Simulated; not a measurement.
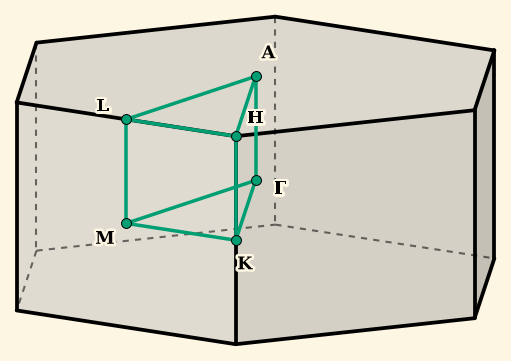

The figure shows the first Brillouin zone with its special points and a band path. Crystal: NbN, the end point of a relaxation with the program, DFT PBEsol, scalar-relativistic, plane waves, PAW. All values are computed from the atomic coordinates in the standard setting (tolerance 0.002 Å).

Labels and path follow the convention of Hinuma et al. (2017), as computed by seekpath.

Name the Bravais lattice of the crystal.

Answer. A primitive hexagonal lattice (hP; extended symbol hP2). The zone is a hexagonal prism in its combinatorial type: 8 faces (6 with 4 edges, 2 with 6 edges), 18 edges, 12 vertices.

In which order does the conventional band path visit the special points?

Answer. Γ–M–K–Γ–A–L–H–A | L–M | H–K

Timing: a run of the PBEsol cell relaxation behind this (4 atoms in its input) took 57 s (wall time) on one thread of Arm Neoverse V2, with a peak memory of 0.42 GiB. The host was shared, and the program was a development build.
